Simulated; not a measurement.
Sc3Al

```yaml
crystal:
  lattice:
    - [6.31201, 0.00000, 0.00000]
    - [-3.15601, 5.46636, 0.00000]
    - [0.00000, 0.00000, 5.07970]
  atoms:
    - { symbol: Sc, position: [0.82839, 0.17161, 0.75000] }
    - { symbol: Sc, position: [0.34322, 0.17161, 0.75000] }
    - { symbol: Sc, position: [0.82839, 0.65678, 0.75000] }
    - { symbol: Sc, position: [0.17161, 0.82839, 0.25000] }
    - { symbol: Sc, position: [0.65678, 0.82839, 0.25000] }
    - { symbol: Sc, position: [0.17161, 0.34322, 0.25000] }
    - { symbol: Al, position: [0.66667, 0.33333, 0.25000] }
    - { symbol: Al, position: [0.33333, 0.66667, 0.75000] }
```

Space group P6₃/mmc; a cell that goes back to a database of computed crystals (as listed there, or changed since), not necessarily the ambient phase; computed pressure about −3 GPa in this cell.

Level of theory: DFT PBEsol, scalar-relativistic, plane waves, PAW.

Question: Predict the valence pseudo-density and electron localisation function between the atoms.

Answer: Sc–Sc (3.06 Å): ρ at the midpoint is about 0.12 e/Å³; the ELF is about 0.15 at the midpoint; no shared electron pair shows on this line.
Sc–Al (3.16 Å): ρ is about 0.15 e/Å³ halfway; the ELF peaks at about 0.70 in the valence shell of Al, 1.1 Å from its nucleus, and is about 0.45 at the midpoint.
Sc–Sc (3.25 Å): the density is about 0.12 e/Å³ at the midpoint; the ELF is about 0.25 at the midpoint (no shared electron pair shows on this line).

Question: Does the calculation make it a metal, or give it a gap?

Answer: It is metallic or semimetallic at this level of theory: no gap opens.

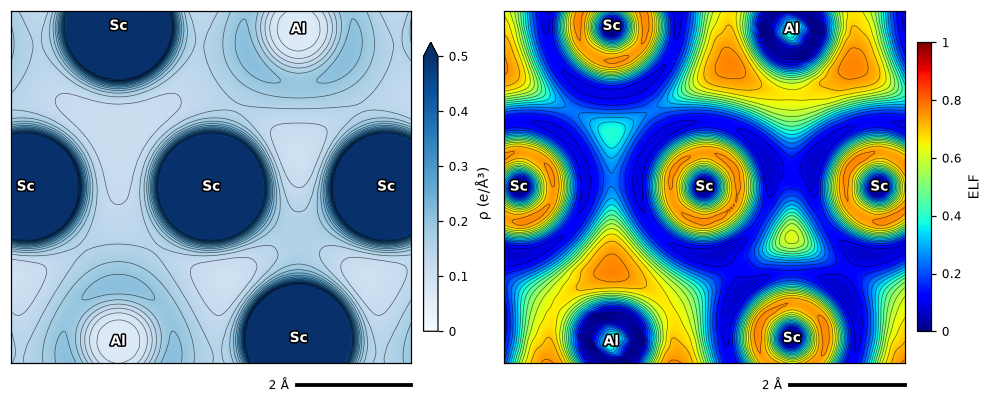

Computed valence pseudo-density and electron localisation function on the (001) plane of the conventional cell, in this order. 

In a PAW calculation such maps are meaningful between the atoms, not at the nuclei.

Run time: a run of the PBEsol relaxation behind this (8 atoms in its input) took 21 s (wall time) on 2 threads of Arm Neoverse V2, with a peak memory of 0.57 GiB. Launch command: `dft run input.yaml --threads 2 --pin off --max-ram 5120MiB --backend cpu --events-out ev --progress --plain --runs-dir out`. The host was shared, so the time is rough. The program was a development build.
